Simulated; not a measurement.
Take the following structure.

```
CELL_PARAMETERS angstrom
4.09382 0.00000 0.00000
-2.04691 3.54535 0.00000
0.00000 0.00000 4.26906
ATOMIC_POSITIONS crystal
Ca 0.00000 0.00000 0.00000
Si 0.33333 0.66667 0.50000
Si 0.66667 0.33333 0.50000
```

Work out the structure from the coordinates.

The formula is CaSi2. Space group: P6/mmm (No. 191). Lattice: primitive hexagonal. Among the common structure types it is AlB₂ type. Cell content 1 Ca, 2 Si; Z = 1. Each Ca has twelve Si at 3.18 Å. About every Si there are six Ca and three Si (3.18 Å to Ca, 2.36 Å to Si). With all bonds counted the structure is a three-dimensional framework. Leaving out the bonds to Ca, what remains is Si layers parallel to (001).

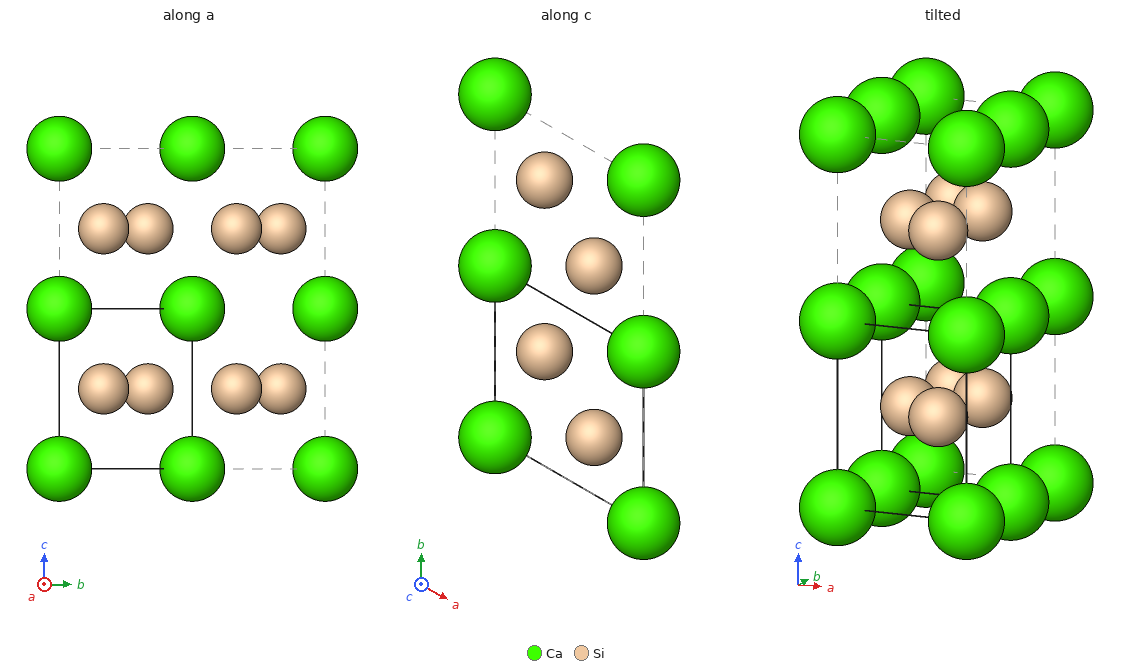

An orthographic spheres-only view of the structure, along the a axis, along the c axis and slightly off an axis. The drawing covers 1×2×2 cells, and the solid lines enclose one conventional unit cell.

Origin of the cell: a structure listed in the Materials Project. Earlier steps of the study may have refined or changed the cell and positions. An electronic-structure calculation with the program was run on it.

Cost: the PBE single point behind this (3 atoms in its input) took 11 s (wall time) on one thread of Intel Xeon at 2.5 GHz (Skylake/Cascade Lake), with a peak memory of 0.38 GiB. Command: `dft run input.yaml --threads 1 --pin off --max-ram 2560MiB --backend cpu --events-out ev --progress --plain --runs-dir out`. The host was shared, and the program was a development build.
